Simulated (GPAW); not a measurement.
# HfB2 (P6/mmm) in GPAW: a series of runs

The runs below take HfB2 through single point, with PBE, LDA.

Program: GPAW 26.7.0. These are calculated values, not measurements. Logs are shortened: lines on timing, memory, paths and dates and some standing lists are left out, and cuts for length are marked. The log counts tension as positive stress, the text compression.

## Step 1: The structure

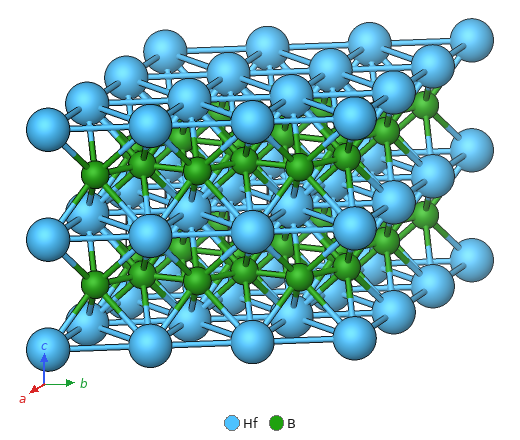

The structure, seen slightly off an axis (hafnium blue, boron green).

## Step 2: Single point, PBE

run.py

```python
from ase.dft.bandgap import bandgap
from ase.io import read, write
from ase.units import GPa
from gpaw import GPAW, PW

atoms = read('HfB2.xyz')

calc = GPAW(mode=PW(600),
            xc='PBE',
            kpts={'size': (8, 8, 6), 'gamma': True},
            occupations={'name': 'fermi-dirac', 'width': 0.05},
            nbands=20,
            maxiter=120,
            txt='gpaw.txt')
atoms.calc = calc
energy = atoms.get_potential_energy()
forces = atoms.get_forces()
stress = atoms.get_stress()
calc.write('gs.gpw')
write('result.traj', atoms)
print(f'Energy: {energy:.6f} eV')
print('Forces (eV/A):')
print(forces.round(4))
print('Stress (GPa):', (stress / GPa).round(3))
print('Fermi level:', round(calc.get_fermi_level(), 4), 'eV')
print(f'Gap: {bandgap(calc)[0]:.4f} eV, direct: {bandgap(calc, direct=True)[0]:.4f} eV')
```

HfB2.xyz

```xyz
3
Lattice="3.1400000000 0.0000000000 0.0000000000 -1.5700000000 2.7193197679 0.0000000000 0.0000000000 0.0000000000 3.4800000000" Properties=species:S:1:pos:R:3 pbc="T T T"
Hf     0.0000000000      0.0000000000      0.0000000000
B      1.5700000002      0.9064399225      1.7400000000
B     -0.0000000002      1.8128798454      1.7400000000
```

Potentials or basis: GPAW PAW data sets (gpaw-data 1.2.1), pw.

Command:

```
$ OMP_NUM_THREADS=1 python run.py
```

gpaw.txt:

```text
__  _  _
 | _ |_)|_||  |
 |__||  | ||/\| - 26.7.0

Input parameters:
  mode=PW(ecut=600.0),
  kpts=MonkhorstPack(size=(8, 8, 6), gamma=True),
  maxiter=120,
  nbands=20,
  occupations=Occupations(name='fermi-dirac', width=0.05),
  xc=XC(name='PBE')

Diagonalizing LCAO Hamiltonian
Converting LCAO to pw mode

         B  B

       Hf

Atoms  # Å, Bohr magnetons
|   | symbol |         x |        y |        z |    initial magnetic moments |
|---|--------|-----------|----------|----------|-----------------------------|
| 0 |     Hf |  0.000000 | 0.000000 | 0.000000 | ( 0.0000,  0.0000,  0.0000) |
| 1 |      B |  1.570000 | 0.906440 | 1.740000 | ( 0.0000,  0.0000,  0.0000) |
| 2 |      B | -0.000000 | 1.812880 | 1.740000 | ( 0.0000,  0.0000,  0.0000) |

Unit cell  # Å
| periodic |         x |        y |        z |  lengths |     angles |
|----------|-----------|----------|----------|----------|------------|
|      yes |  3.140000 | 0.000000 | 0.000000 | 3.140000 |  90.000000 |
|      yes | -1.570000 | 2.719320 | 0.000000 | 3.140000 |  90.000000 |
|      yes |  0.000000 | 0.000000 | 3.480000 | 3.480000 | 120.000000 |

Number of symmetries: 24
Symmetry operations  # r_c * U_cc + t_c -> r_c
|    | kind |            matrix            |
|----|------|------------------------------|
|  0 |  σ   |  1, 1, 0,  0,-1, 0,  0, 0, 1 |
|  1 |  C2  |  1, 1, 0,  0,-1, 0,  0, 0,-1 |
|  2 |  C6  |  1, 1, 0, -1, 0, 0,  0, 0, 1 |
|  3 |  S6  |  1, 1, 0, -1, 0, 0,  0, 0,-1 |
|  4 |  E   |  1, 0, 0,  0, 1, 0,  0, 0, 1 |
|  5 |  σ   |  1, 0, 0,  0, 1, 0,  0, 0,-1 |
|  6 |  σ   |  1, 0, 0, -1,-1, 0,  0, 0, 1 |
|  7 |  C2  |  1, 0, 0, -1,-1, 0,  0, 0,-1 |
|  8 |  σ   |  0, 1, 0,  1, 0, 0,  0, 0, 1 |
|  9 |  C2  |  0, 1, 0,  1, 0, 0,  0, 0,-1 |
| 10 |  C3  |  0, 1, 0, -1,-1, 0,  0, 0, 1 |
| 11 |  S3  |  0, 1, 0, -1,-1, 0,  0, 0,-1 |
| 12 |  C6  |  0,-1, 0,  1, 1, 0,  0, 0, 1 |
| 13 |  S6  |  0,-1, 0,  1, 1, 0,  0, 0,-1 |
| 14 |  σ   |  0,-1, 0, -1, 0, 0,  0, 0, 1 |
| 15 |  C2  |  0,-1, 0, -1, 0, 0,  0, 0,-1 |
| 16 |  σ   | -1, 0, 0,  1, 1, 0,  0, 0, 1 |
| 17 |  C2  | -1, 0, 0,  1, 1, 0,  0, 0,-1 |
| 18 |  C2  | -1, 0, 0,  0,-1, 0,  0, 0, 1 |
| 19 |  i   | -1, 0, 0,  0,-1, 0,  0, 0,-1 |
| 20 |  C3  | -1,-1, 0,  1, 0, 0,  0, 0, 1 |
| 21 |  S3  | -1,-1, 0,  1, 0, 0,  0, 0,-1 |
| 22 |  σ   | -1,-1, 0,  0, 1, 0,  0, 0, 1 |
| 23 |  C2  | -1,-1, 0,  0, 1, 0,  0, 0,-1 |

BZ-sampling:
  Number of BZ points: 384
  Number of IBZ points: 40

  Monkhorst-Pack size: [8, 8, 6]
  Monkhorst-Pack shift: [0.0625, 0.0625, 0.08333333333333333]

K-points  # in reciprocal-cell coordinates
|     |                                coordinates |     weight |
|-----|--------------------------------------------|------------|
|   0 | (  0.00000000,   0.00000000,   0.00000000) | 0.00260417 |
|   1 | (  0.00000000,   0.00000000,   0.16666667) | 0.00520833 |
|   2 | (  0.00000000,   0.00000000,   0.33333333) | 0.00520833 |
|   3 | (  0.00000000,   0.00000000,   0.50000000) | 0.00260417 |
|   4 | (  0.12500000,   0.00000000,   0.00000000) | 0.01562500 |
|   5 | (  0.12500000,   0.00000000,   0.16666667) | 0.03125000 |
|   6 | (  0.12500000,   0.00000000,   0.33333333) | 0.03125000 |
|   7 | (  0.12500000,   0.00000000,   0.50000000) | 0.01562500 |
|   8 | (  0.25000000,  -0.12500000,   0.00000000) | 0.01562500 |
|   9 | (  0.25000000,  -0.12500000,   0.16666667) | 0.03125000 |
| ... |                                            |            |
|  39 | (  0.50000000,   0.50000000,   0.50000000) | 0.00781250 |

Plane wave coefficients: 1010
Cutoff: 600.0 eV

Spin-components: 1 (collinear spins)
Bands:           20
Projectors:      16
Spin-degeneracy: 2
Datatype:        complex128

Parallelization:
  kpt:    1
  domain: 1
  band:   1

Density:
  Valence electrons: 18.0
  Components: 1
  Grid points: [18 18 20]
  Charge: 0.0  # |e|

Potential:
  Grid points: [18 18 20]

species:
  Hf:
    name:    Hafnium
    Z:       72.0
    valence: 12
    core:    60
    charge:  0.0  # [|e|]
    compensation charges:
      type: gauss
      rc: 0.41  # [Å]
      lmax: 2
    cutoffs:
      filter: 2.36  # [Å]
      core: 4.02  # [Å]
    projectors
    | kind |    occ | energy [eV] | rcut [Å] |
    |------|--------|-------------|----------|
    |   5s |  2.000 |     -66.831 |    1.397 |
    |   6s |  2.000 |      -5.097 |    1.397 |
    |   5p |  6.000 |     -35.599 |    1.307 |
    |   6p |  0.000 |      -1.401 |    1.307 |
    |   5d |  2.000 |      -2.699 |    1.334 |
    |    d |        |      24.513 |    1.334 |

    Using partial waves for Hf as LCAO basis

  B:
    name:    Boron
    Z:       5.0
    valence: 3
    core:    2
    charge:  0.0  # [|e|]
    compensation charges:
      type: gauss
      rc: 0.20  # [Å]
      lmax: 2
    cutoffs:
      filter: 1.14  # [Å]
      core: 1.38  # [Å]
    projectors
    | kind |    occ | energy [eV] | rcut [Å] |
    |------|--------|-------------|----------|
    |   2s |  2.000 |      -9.443 |    0.635 |
    |   2p |  1.000 |      -3.606 |    0.635 |
    |    s |        |      17.768 |    0.635 |
    |    p |        |      23.605 |    0.635 |
    |    d |        |       0.000 |    0.635 |

    Using partial waves for B as LCAO basis

Reference energy: -411225.094410  # eV

eigensolver:
  PPCG
  Converge bands: occupied
  niter=2

density mixing:
  MSR1-Mixer
  Pratt-step length: 0.05
  Maximum mixing coefficient: 0.75
  Old densities: 10
  SVD Regularization: 0.005
  Good broyden scale: 1.0
  Trust region scale: 1.0
  Backstep threshold: 4.0
  History deletion threshold: 6.0
  Fourier metric: weight=20.0, sigma=0.015

occupation numbers:
  Fermi-Dirac:
    width: 0.0500  # eV

poisson solver:
  ecut: 4800.0  # eV

xc functional:
  name: PBE with 2 nearest neighbor stencil

convergence criteria:
- Maximum [total energy] change in last 3 cyles: 0.0005 eV / valence electron
- Maximum integral of absolute [dens]ity change: 0.0001 electrons / valence electron
- Maximum integral of absolute [eigenst]ate change: 4e-08 eV^2 / valence electron
maximum number of iterations: 120

SCF iterations
|iter     | |      energy | eigst |  dens |
|---------|-|-------------|-------|-------|
|iter:   1| |  -25.128034 | -0.05 |       |
|iter:   2| |  -24.830678 | -2.55 | -0.98 |
|iter:   3| |  -23.919809 | -1.54 | -1.03 |
|iter:   4| |  -23.929493 | -3.14 | -1.77 |
|iter:   5| |  -23.935683 | -3.93 | -2.10 |
|iter:   6| |  -23.935776c| -5.16 | -2.95 |
|iter:   7| |  -23.935778c| -6.87 | -3.89 |
|iter:   8| |  -23.935778c| -7.86c| -4.34c|

Converged in 8 steps
Energy contributions relative to reference atoms: (reference = -411225.094410)

Energy contributions:
  Kinetic:          26.789941
  Coulomb:         -24.062772
  Zero:             -0.433169
  External:          0.000000
  Xc:              -26.228674
  Entropy:          -0.002208
  Spinorbit:         0.000000
  ----------------------------
  Free energy:     -23.936882
  Extrapolated:    -23.935778

dipole moment: (-5.676721, -9.832369, -12.582795)  # |e|*Ang

Fermi level: 12.828
Eigenvalues  # (at kpt = [0.000, 0.000, 0.000])
| band index |      eig [eV] | occ [0-2] |
|------------|---------------|-----------|
|          0 |       -48.920 |     2.000 |
|          1 |       -18.002 |     2.000 |
|          2 |       -17.509 |     2.000 |
|          3 |       -17.509 |     2.000 |
|          4 |        -1.072 |     2.000 |
|          5 |         9.671 |     2.000 |
[... 9 lines left out ...]
|         15 |        17.712 |     0.000 |
|         16 |        20.453 |     0.000 |
|        ... |               |           |
|         19 |        33.589 |     0.000 |

No gap
No difference between direct/indirect transitions

Forces  # eV/Ang
|        x |        y |       z |
|----------|----------|---------|
| -0.00000 | -0.00000 | 0.00000 |  # Hf   0
| -0.00000 | -0.00000 | 0.00000 |  # B    1
|  0.00000 |  0.00000 | 0.00000 |  # B    2

Stress tensor  # eV/Ang^3
|         x |         y |         z |
|-----------|-----------|-----------|
| -0.013245 |  0.000000 |  0.000000 |
|  0.000000 | -0.013245 |  0.000000 |
|  0.000000 |  0.000000 | -0.014372 |

# Writing to gs.gpw (mode='')
```

Wall time 12 s (1 thread of Arm Neoverse V2, shared host); peak memory 0.15 GiB.

What came out:

- Free energy: -23.9369 eV
- Pressure: 2.2 GPa
- Band gap on the k mesh: none (metal or under the smearing width)

Caveat: the cutoff is short for stress and forces, so pressures can be off by a GPa or more. The run has no spin-orbit coupling, so splittings on Hf are missing.

## Step 3: Single point, LDA

Edit run.py of step 2 so:

```diff
@@ -5,6 +5,6 @@
 
-atoms = read('HfB2.xyz')
+atoms = read('HfB2.cif')
 
-calc = GPAW(mode=PW(600),
-            xc='PBE',
+calc = GPAW(mode=PW(550),
+            xc='LDA',
             kpts={'size': (8, 8, 6), 'gamma': True},
```

HfB2.cif

```cif
data_HfB2
_cell_length_a 3.14000000
_cell_length_b 3.14000000
_cell_length_c 3.48000000
_cell_angle_alpha 90.00000000
_cell_angle_beta 90.00000000
_cell_angle_gamma 120.00000000
_space_group_name_H-M_alt 'P6/mmm'
_space_group_name_Hall '-P 6 2'
_space_group_IT_number 191
loop_
_space_group_symop_operation_xyz
'x,y,z'
'-x,-y,-z'
'x-y,x,z'
'-x+y,-x,-z'
'-y,x-y,z'
'y,-x+y,-z'
'-x,-y,z'
'x,y,-z'
'-x+y,-x,z'
'x-y,x,-z'
'y,-x+y,z'
'-y,x-y,-z'
'-y,-x,-z'
'y,x,z'
'-x,-x+y,-z'
'x,x-y,z'
'-x+y,y,-z'
'x-y,-y,z'
'y,x,-z'
'-y,-x,z'
'x,x-y,-z'
'-x,-x+y,z'
'x-y,-y,-z'
'-x+y,y,z'
loop_
_atom_site_label
_atom_site_type_symbol
_atom_site_symmetry_multiplicity
_atom_site_Wyckoff_symbol
_atom_site_fract_x
_atom_site_fract_y
_atom_site_fract_z
_atom_site_occupancy
Hf1 Hf 1 a 0.0000000000 0.0000000000 0.0000000000 1
B1 B 2 d 0.6666666667 0.3333333333 0.5000000000 1
```

Potentials or basis: the program's PAW data sets (release 1.2.1) made for this functional, pw.

Command:

```
$ OMP_NUM_THREADS=1 python run.py
```

gpaw.txt:

```text
__  _  _
 | _ |_)|_||  |
 |__||  | ||/\| - 26.7.0

Input parameters:
  mode=PW(ecut=550.0),
  kpts=MonkhorstPack(size=(8, 8, 6), gamma=True),
  maxiter=120,
  nbands=20,
  occupations=Occupations(name='fermi-dirac', width=0.05),
  xc=XC(name='LDA')

Diagonalizing LCAO Hamiltonian
Converting LCAO to pw mode

         B  B

       Hf

Atoms  # Å, Bohr magnetons
|   | symbol |         x |        y |        z |    initial magnetic moments |
|---|--------|-----------|----------|----------|-----------------------------|
| 0 |     Hf |  0.000000 | 0.000000 | 0.000000 | ( 0.0000,  0.0000,  0.0000) |
| 1 |      B |  1.570000 | 0.906440 | 1.740000 | ( 0.0000,  0.0000,  0.0000) |
| 2 |      B | -0.000000 | 1.812880 | 1.740000 | ( 0.0000,  0.0000,  0.0000) |

Unit cell  # Å
| periodic |         x |        y |        z |  lengths |     angles |
|----------|-----------|----------|----------|----------|------------|
|      yes |  3.140000 | 0.000000 | 0.000000 | 3.140000 |  90.000000 |
|      yes | -1.570000 | 2.719320 | 0.000000 | 3.140000 |  90.000000 |
|      yes |  0.000000 | 0.000000 | 3.480000 | 3.480000 | 120.000000 |

Number of symmetries: 24
Symmetry operations  # r_c * U_cc + t_c -> r_c
|    | kind |            matrix            |
|----|------|------------------------------|
|  0 |  σ   |  1, 1, 0,  0,-1, 0,  0, 0, 1 |
|  1 |  C2  |  1, 1, 0,  0,-1, 0,  0, 0,-1 |
|  2 |  C6  |  1, 1, 0, -1, 0, 0,  0, 0, 1 |
|  3 |  S6  |  1, 1, 0, -1, 0, 0,  0, 0,-1 |
|  4 |  E   |  1, 0, 0,  0, 1, 0,  0, 0, 1 |
|  5 |  σ   |  1, 0, 0,  0, 1, 0,  0, 0,-1 |
|  6 |  σ   |  1, 0, 0, -1,-1, 0,  0, 0, 1 |
|  7 |  C2  |  1, 0, 0, -1,-1, 0,  0, 0,-1 |
|  8 |  σ   |  0, 1, 0,  1, 0, 0,  0, 0, 1 |
|  9 |  C2  |  0, 1, 0,  1, 0, 0,  0, 0,-1 |
| 10 |  C3  |  0, 1, 0, -1,-1, 0,  0, 0, 1 |
| 11 |  S3  |  0, 1, 0, -1,-1, 0,  0, 0,-1 |
| 12 |  C6  |  0,-1, 0,  1, 1, 0,  0, 0, 1 |
| 13 |  S6  |  0,-1, 0,  1, 1, 0,  0, 0,-1 |
| 14 |  σ   |  0,-1, 0, -1, 0, 0,  0, 0, 1 |
| 15 |  C2  |  0,-1, 0, -1, 0, 0,  0, 0,-1 |
| 16 |  σ   | -1, 0, 0,  1, 1, 0,  0, 0, 1 |
| 17 |  C2  | -1, 0, 0,  1, 1, 0,  0, 0,-1 |
| 18 |  C2  | -1, 0, 0,  0,-1, 0,  0, 0, 1 |
| 19 |  i   | -1, 0, 0,  0,-1, 0,  0, 0,-1 |
| 20 |  C3  | -1,-1, 0,  1, 0, 0,  0, 0, 1 |
| 21 |  S3  | -1,-1, 0,  1, 0, 0,  0, 0,-1 |
| 22 |  σ   | -1,-1, 0,  0, 1, 0,  0, 0, 1 |
| 23 |  C2  | -1,-1, 0,  0, 1, 0,  0, 0,-1 |

BZ-sampling:
  Number of BZ points: 384
  Number of IBZ points: 40

  Monkhorst-Pack size: [8, 8, 6]
  Monkhorst-Pack shift: [0.0625, 0.0625, 0.08333333333333333]

K-points  # in reciprocal-cell coordinates
|     |                                coordinates |     weight |
[... 67 lines left out ...]
    core:    2
    charge:  0.0  # [|e|]
    compensation charges:
      type: gauss
      rc: 0.20  # [Å]
      lmax: 2
    cutoffs:
      filter: 1.14  # [Å]
      core: 1.42  # [Å]
    projectors
    | kind |    occ | energy [eV] | rcut [Å] |
    |------|--------|-------------|----------|
    |   2s |  2.000 |      -9.383 |    0.635 |
    |   2p |  1.000 |      -3.714 |    0.635 |
    |    s |        |      17.828 |    0.635 |
    |    p |        |      23.498 |    0.635 |
    |    d |        |       0.000 |    0.635 |

    Using partial waves for B as LCAO basis

Reference energy: -410966.557056  # eV

eigensolver:
  PPCG
  Converge bands: occupied
  niter=2

density mixing:
  MSR1-Mixer
  Pratt-step length: 0.05
  Maximum mixing coefficient: 0.75
  Old densities: 10
  SVD Regularization: 0.005
  Good broyden scale: 1.0
  Trust region scale: 1.0
  Backstep threshold: 4.0
  History deletion threshold: 6.0
  Fourier metric: weight=20.0, sigma=0.015

occupation numbers:
  Fermi-Dirac:
    width: 0.0500  # eV

poisson solver:
  ecut: 4400.0  # eV

xc functional:
  name: None

convergence criteria:
- Maximum [total energy] change in last 3 cyles: 0.0005 eV / valence electron
- Maximum integral of absolute [dens]ity change: 0.0001 electrons / valence electron
- Maximum integral of absolute [eigenst]ate change: 4e-08 eV^2 / valence electron
maximum number of iterations: 120

SCF iterations
|iter     | |      energy | eigst |  dens |
|---------|-|-------------|-------|-------|
|iter:   1| |  -27.794166 | -0.05 |       |
|iter:   2| |  -27.474653 | -2.54 | -0.96 |
|iter:   3| |  -26.507255 | -1.55 | -1.02 |
|iter:   4| |  -26.515105 | -3.22 | -1.79 |
|iter:   5| |  -26.520699 | -4.07 | -2.11 |
|iter:   6| |  -26.520787c| -5.21 | -2.95 |
|iter:   7| |  -26.520788c| -7.12 | -3.93 |
|iter:   8| |  -26.520788c| -8.31c| -4.37c|

Converged in 8 steps
Energy contributions relative to reference atoms: (reference = -410966.557056)

Energy contributions:
  Kinetic:          23.404532
  Coulomb:         -20.826908
  Zero:             -0.469785
  External:          0.000000
  Xc:              -28.627500
  Entropy:          -0.002254
  Spinorbit:         0.000000
  ----------------------------
  Free energy:     -26.521915
  Extrapolated:    -26.520788

dipole moment: (-5.692509, -9.859715, -12.617791)  # |e|*Ang

Fermi level: 12.499
Eigenvalues  # (at kpt = [0.000, 0.000, 0.000])
| band index |      eig [eV] | occ [0-2] |
|------------|---------------|-----------|
|          0 |       -49.209 |     2.000 |
|          1 |       -18.305 |     2.000 |
|          2 |       -17.802 |     2.000 |
|          3 |       -17.802 |     2.000 |
|          4 |        -1.224 |     2.000 |
|          5 |         9.344 |     2.000 |
[... 9 lines left out ...]
|         15 |        17.572 |     0.000 |
|         16 |        20.085 |     0.000 |
|        ... |               |           |
|         19 |        33.415 |     0.000 |

No gap
No difference between direct/indirect transitions

Forces  # eV/Ang
|        x |        y |       z |
|----------|----------|---------|
| -0.00000 | -0.00000 | 0.00000 |  # Hf   0
|  0.00000 |  0.00000 | 0.00000 |  # B    1
|  0.00000 | -0.00000 | 0.00000 |  # B    2

Stress tensor  # eV/Ang^3
|         x |         y |        z |
|-----------|-----------|----------|
|  0.059196 | -0.000000 | 0.000000 |
| -0.000000 |  0.059196 | 0.000000 |
|  0.000000 |  0.000000 | 0.061687 |

# Writing to gs.gpw (mode='')
```

stdout:

```text
Energy: -26.520788 eV
Forces (eV/A):
[[-0. -0.  0.]
 [ 0.  0.  0.]
 [ 0. -0.  0.]]
Stress (GPa): [ 9.484  9.484  9.883  0.     0.    -0.   ]
Fermi level: 12.4995 eV
Gap: 0.0000 eV, direct: 0.0000 eV
```

Wall time 23 s (1 thread of Arm Neoverse N1, shared host); peak memory 0.15 GiB.

The run converged, but some of its settings lie outside the range that counts as converged, so its numbers aren't taken as properties of the crystal.

What came out:

| Quantity | Value |
| --- | --- |
| Free energy | -26.5219 eV |
| Pressure | -9.6 GPa |
| Band gap on the k mesh | none (metal or under the smearing width) |

Caveat: the cutoff is short for stress and forces, so pressures can be off by a GPa or more.

[end of part 1 of 2]
